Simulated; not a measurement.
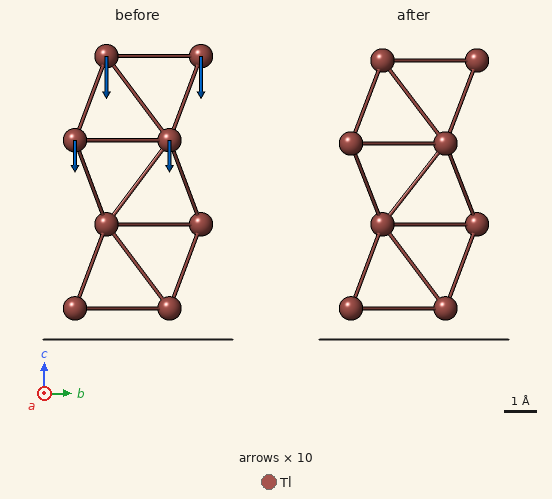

The structure of a slab of composition Tl (cut from the P6_3/mmc phase) before (left) and after (right) a constrained relaxation, at one scale. The blue arrows give the displacements, 10 times their true length.

The picture is a ball-and-stick view of the 2 × 2 repeat of the cell, outlined in the plane, without the vacuum, seen along the a axis.

Case: clean slab, lower half held. The slab is the (0 0 1) face of Tl. 2 atoms are held fixed.

Level of theory: DFT PBEsol, scalar-relativistic, plane waves, PAW.

Input
```yaml
crystal:
  lattice:
    - [3.5018736786, 0.0, 0.0]
    - [-1.7509368393, 3.0327115666, 0.0]
    - [0.0, 0.0, 25.0910024653]
  atoms:
    - { symbol: Tl, position: [0.6666666667, 0.3333333333, 0.3387668552] }
    - { symbol: Tl, position: [0.3333333333, 0.6666666667, 0.4462556184] }
    - { symbol: Tl, position: [0.6666666667, 0.3333333333, 0.5537443816] }
    - { symbol: Tl, position: [0.3333333333, 0.6666666667, 0.6612331448] }
basis:
  ecutwfc: 420
kpoints:
  mp_grid: { grid: [9, 9, 1] }
hamiltonian:
  xc: pbesol
scf:
  occupations: { method: gaussian, width: 0.1 }
output:
  forces: true
  eigenvalues: true
relax:
  adjacent_minimum: "off"
  f_tol: 0.03
  max_steps: 70
  constraints: [{ sites: [0, 1] }]
efield:
  axis: 3
  dipole_correction: true
```

What changed between the two?

The largest move is that of Tl4, 0.14 Å along the normal (−c). The cell doesn't change. Some distances before and after: Tl2–Tl3 3.371 → 3.288 Å, Tl3–Tl4 3.371 → 3.344 Å. Over 2 geometry steps the energy falls by 11.1 meV per cell of the calculation. The largest force component left free by the constraints goes from 0.12 to 0.0028 eV/Å. The run took about 20 core-seconds on a shared host.

Hardware used: one thread of Intel Xeon Platinum 8488C (Sapphire Rapids). The machine was shared, and the program was a development build.
